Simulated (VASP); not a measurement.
**What a change does: single-point calculation on TiCo**

System: TiCo (Pm-3m, 2 atoms in the cell).
Method of run 1: Kohn-Sham DFT of a periodic cell, PBE, VASP PAW PBE potentials, minimal, spin-polarised (VASP 6.6.1).

The structure derives from a Materials Project entry. 

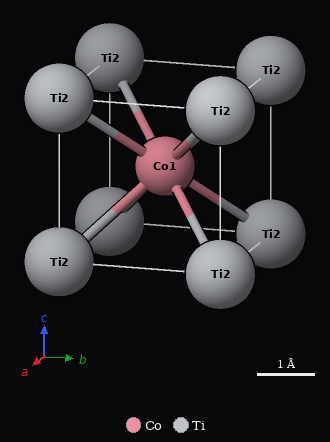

Fig. 1: The input geometry (ball-and-stick view of the cell of the calculation, seen slightly off an axis; atoms are numbered from 1 in the order of the input).

## INCAR, run 1
```
SYSTEM = TiCo
PREC = Accurate ; ENCUT = 500
EDIFF = 1E-6 ; ISMEAR = 0
SIGMA = 0.01 ; LREAL = .False.
LASPH = .True. ; NELM = 150
ALGO = Fast ; ISIF = 2
LWAVE = .False. ; LCHARG = .False.
ISPIN = 2 ; MAGMOM = 2 1
LORBIT = 11 ; LMAXMIX = 4
GGA = PE
```

## KPOINTS, run 1
```
regular mesh
0
Gamma
  9 9 9
  0 0 0
```

## POSCAR, run 1
```
TiCo
1.0
    2.9861109900      0.0000000000      0.0000000000
    0.0000000000      2.9861109900      0.0000000000
    0.0000000000      0.0000000000      2.9861109900
Co Ti
1 1
Direct
    0.5000000000      0.5000000000      0.5000000000
    0.0000000000      0.0000000000      0.0000000000
```

Command:
```bash
cat potpaw_PBE.64/Co/POTCAR potpaw_PBE.64/Ti/POTCAR > POTCAR
mpirun -np 1 vasp_std > vasp.out
```

Hardware: 1 thread of AMD EPYC (Zen 5), 176 GiB of memory available, shared host.

## OSZICAR and lines of OUTCAR (run 1)
```
N       E                     dE             d eps       ncg     rms          rms(c)
DAV:   1     0.496366251810E+02    0.49637E+02   -0.57613E+03  1720   0.116E+03
DAV:   2    -0.157311284999E+02   -0.65368E+02   -0.60614E+02  1692   0.199E+02
DAV:   3    -0.174367334576E+02   -0.17056E+01   -0.16526E+01  1788   0.433E+01
DAV:   4    -0.174542887568E+02   -0.17555E-01   -0.17535E-01  1952   0.413E+00
DAV:   5    -0.174546900543E+02   -0.40130E-03   -0.40129E-03  1896   0.588E-01    0.178E+01
RMM:   6    -0.171333550157E+02    0.32134E+00   -0.10294E+01  1681   0.460E+01    0.124E+01
RMM:   7    -0.169440573063E+02    0.18930E+00   -0.42072E+00  1686   0.259E+01    0.153E+01
RMM:   8    -0.156049653125E+02    0.13391E+01   -0.15369E+00  1683   0.183E+01    0.319E+00
RMM:   9    -0.155530093094E+02    0.51956E-01   -0.11353E-01  1704   0.314E+00    0.110E+00
RMM:  10    -0.155574983883E+02   -0.44891E-02   -0.13872E-02  1770   0.103E+00    0.907E-01
RMM:  11    -0.155677763947E+02   -0.10278E-01   -0.86878E-03  1767   0.104E+00    0.110E+00
RMM:  12    -0.155718872731E+02   -0.41109E-02   -0.17033E-02  1746   0.128E+00    0.650E-01
RMM:  13    -0.155708552375E+02    0.10320E-02   -0.29847E-03  1710   0.522E-01    0.400E-01
RMM:  14    -0.155713939553E+02   -0.53872E-03   -0.51276E-03  1846   0.617E-01    0.153E-01
RMM:  15    -0.155716830860E+02   -0.28913E-03   -0.39292E-04  1736   0.255E-01    0.445E-02
RMM:  16    -0.155716756086E+02    0.74773E-05   -0.14620E-04  1836   0.973E-02    0.516E-02
RMM:  17    -0.155716947457E+02   -0.19137E-04   -0.66750E-05  1750   0.849E-02    0.124E-02
RMM:  18    -0.155716977756E+02   -0.30299E-05   -0.18287E-05  1768   0.273E-02    0.153E-02
RMM:  19    -0.155716980832E+02   -0.30752E-06   -0.24793E-06  1041   0.152E-02
   1 F= -.15571698E+02 E0= -.15571632E+02  d E =-.133106E-03  mag=     0.8357
[... from OUTCAR:]
  free energy    TOTEN  =       -15.57169808 eV
  energy without entropy =      -15.57156498  energy(sigma->0) =      -15.57163153
 E-fermi :   6.5150     XC(G=0): -12.2982     alpha+bet :-14.3592
  free  energy   TOTEN  =       -15.5716980832 eV
  energy  without entropy=      -15.5715649770  energy(sigma->0) =      -15.57163153
```

Run 2 used a changed input.

## The two runs side by side

```csv
quantity,run 1,run 2
outcome,converged,converged
free energy per atom (eV),−7.7858,−7.7962
"energy per atom, smearing taken to zero (eV)",−7.7858,−7.7861
gap on the mesh (eV),0.00,0.00
net moment of the cell (μB),0.84,0.78
pressure (GPa),−1.51,−2.05
largest force (eV/Å),0.000,0.000
SCF iterations,19,18
irreducible k-points,35,35
plane waves at Γ,691,691
```

Which change of the input explains these differences?

The change (lines with − go, lines with + come):
```diff
-SIGMA = 0.01 ; LREAL = .False.
+SIGMA = 0.2 ; LREAL = .False.
```

The energy of run 2 (smearing taken to zero) is 0.26 meV per atom lower, which measures how much it depends on this numerical setting. The net moment of the cell goes from 0.84 to 0.78 μB. The pressure goes from −1.51 to −2.05 GPa. The free energy holds the term −TS of the smearing, so it falls as the width grows. The SCF takes 18 iterations against 19.

## OSZICAR and lines of OUTCAR (run 2)
```
N       E                     dE             d eps       ncg     rms          rms(c)
DAV:   1     0.496142944630E+02    0.49614E+02   -0.57613E+03  1720   0.116E+03
DAV:   2    -0.157472189395E+02   -0.65362E+02   -0.60635E+02  1692   0.199E+02
DAV:   3    -0.174554101816E+02   -0.17082E+01   -0.16513E+01  1788   0.433E+01
DAV:   4    -0.174729085765E+02   -0.17498E-01   -0.17480E-01  1952   0.413E+00
DAV:   5    -0.174733090307E+02   -0.40045E-03   -0.40045E-03  1896   0.587E-01    0.178E+01
RMM:   6    -0.170880357472E+02    0.38527E+00   -0.10177E+01  1681   0.457E+01    0.122E+01
RMM:   7    -0.170335096880E+02    0.54526E-01   -0.42025E+00  1687   0.258E+01    0.158E+01
RMM:   8    -0.156343527640E+02    0.13992E+01   -0.15984E+00  1682   0.186E+01    0.323E+00
RMM:   9    -0.155736609295E+02    0.60692E-01   -0.11319E-01  1704   0.319E+00    0.101E+00
RMM:  10    -0.155758756718E+02   -0.22147E-02   -0.14684E-02  1762   0.101E+00    0.836E-01
RMM:  11    -0.155835194090E+02   -0.76437E-02   -0.77627E-03  1750   0.105E+00    0.843E-01
RMM:  12    -0.155916782855E+02   -0.81589E-02   -0.12913E-02  1745   0.113E+00    0.578E-01
RMM:  13    -0.155925012498E+02   -0.82296E-03   -0.67494E-03  1707   0.736E-01    0.240E-01
RMM:  14    -0.155924311106E+02    0.70139E-04   -0.11288E-03  1804   0.268E-01    0.123E-01
RMM:  15    -0.155923782843E+02    0.52826E-04   -0.36716E-04  1732   0.172E-01    0.428E-02
RMM:  16    -0.155923774419E+02    0.84245E-06   -0.10087E-04  1897   0.824E-02    0.176E-02
RMM:  17    -0.155923822930E+02   -0.48511E-05   -0.18354E-05  1692   0.311E-02    0.955E-03
RMM:  18    -0.155923827359E+02   -0.44295E-06   -0.52390E-06  1314   0.211E-02
   1 F= -.15592383E+02 E0= -.15572146E+02  d E =-.404728E-01  mag=     0.7824
[... from OUTCAR:]
  free energy    TOTEN  =       -15.59238274 eV
  energy without entropy =      -15.55190998  energy(sigma->0) =      -15.57214636
 E-fermi :   6.4911     XC(G=0): -12.2980     alpha+bet :-14.3592
  free  energy   TOTEN  =       -15.5923827359 eV
  energy  without entropy=      -15.5519099832  energy(sigma->0) =      -15.57214636
```

For run 2: The settings depart from the standard set-up of this series, which can bear on the numbers.

Run times: of two timed runs behind this (PBE single point; inputs of 2 atoms), the shorter took 16 s of wall time and the longer 17 s, on one MPI rank of AMD EPYC 9R45 (Zen 5). The machines were shared with other jobs, which can slow a run.
